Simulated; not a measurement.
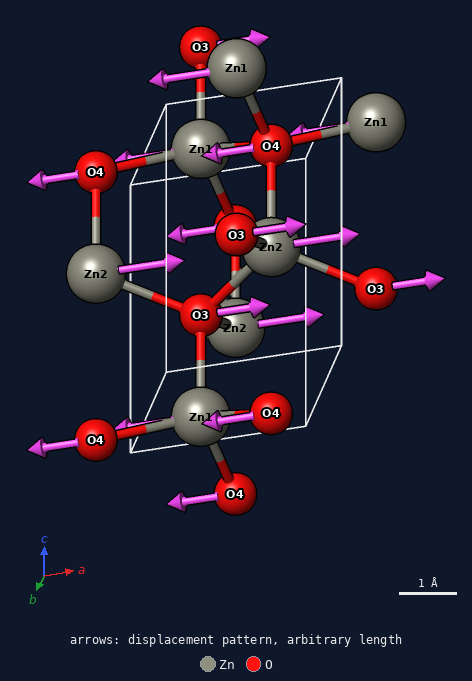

One vibrational mode of crystalline ZnO at the zone centre. The pink arrows are the displacements of the atoms (eigenvector over the root of the mass), of arbitrary overall length and sign. A ball-and-stick model of the cell of the calculation, seen from a free direction.

All numbers below come from DFT PBE, scalar-relativistic, plane waves, PAW.

Input file:
```yaml
crystal:
  lattice:
    - [3.2794724482, 0.0, 0.0]
    - [-1.6397362241, 2.8401064512, 0.0]
    - [0.0, 0.0, 5.2937055678]
  atoms:
    - { symbol: Zn, position: [0.3333333333, 0.6666666667, 0.0015102279] }
    - { symbol: Zn, position: [0.6666666667, 0.3333333333, 0.5015102279] }
    - { symbol: O, position: [0.3333333333, 0.6666666667, 0.3805897621] }
    - { symbol: O, position: [0.6666666667, 0.3333333333, 0.8805897621] }
basis:
  ecutwfc: 420
kpoints:
  mp_grid: { grid: [12, 12, 6] }
hamiltonian:
  xc: pbe
scf:
  occupations: { method: fixed }
output:
  eigenvalues: true
phonons:
  method: dfpt
  dielectric: true
  rigid_motions: translations
  eigenvectors: true
  qmesh: [3, 3, 1]
  temperatures: { t_max: 1000, t_step: 100 }
  qpath:
    path:
      - [[0.0, 0.0, 0.0], [0.5, 0.0, 0.0], [0.33333333, 0.33333333, 0.0], [0.0, 0.0, 0.0], [0.0, 0.0, 0.5], [0.5, 0.0, 0.5], [0.33333333, 0.33333333, 0.5], [0.0, 0.0, 0.5]]
      - [[0.5, 0.0, 0.5], [0.5, 0.0, 0.0]]
      - [[0.33333333, 0.33333333, 0.5], [0.33333333, 0.33333333, 0.0]]
    npoints: 8
```

Command:
```bash
dft run input.yaml --threads 1 --pin off --max-ram 2560MiB --backend cpu --events-out ev --progress --plain --runs-dir out
```

Frequencies are those without the non-analytic (LO–TO) term.

Give the symmetry, activity and frequency of this mode.

This is the E₂ mode (doubly degenerate; one member of the set is drawn) at 91 cm⁻¹, the lowest optical level, Raman-active by symmetry. All motion is along a; atoms of one kind move against one another, with no net shift of any sublattice; it mainly bends the O–Zn bonds; the kinetic energy is shared as Zn 86 %, O 14 %.

A run of the PBE phonon calculation behind this needed 42 min of wall time on one thread of Intel Xeon at 2.5 GHz (Skylake/Cascade Lake), with a peak memory of 1.6 GiB. The host was shared with other jobs. The program was a development build.
